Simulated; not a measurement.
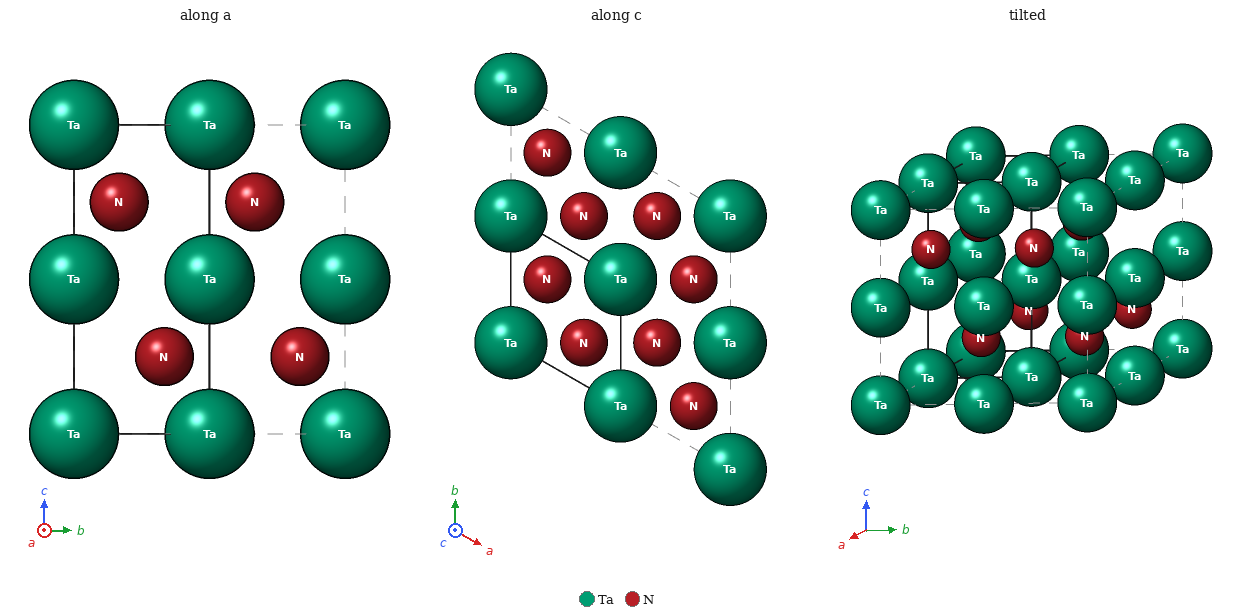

Shown here is a spheres-only view of the crystal, taken along the a axis, along the c axis and slightly off an axis. The structure is repeated 2×2×1 times; solid lines mark one conventional unit cell.

Its composition is TaN. Space group P6_3/mmc (No. 194), lattice primitive hexagonal. Its structure type: nickel arsenide (NiAs) type. Atoms per cell: 4 (2 Ta, 2 N). Ta bonds to eight Ta and six N. The neighbours of N are six Ta in a trigonal prismatic arrangement.

Starting structure: a structure based on an entry of the Crystallography Open Database. It was relaxed with DFT PBE, scalar-relativistic, plane waves, PAW under a constraint or pressure on the cell, so some stress remains.

At this level of theory the cell isn't at rest (stretched, at -9 GPa), so its distances can differ from those at equilibrium, the more so the softer the solid.

Timing: the PBE cell relaxation behind this (4 atoms in its input) took 61 s of wall time on one thread (processor not recorded). The program was a development build.
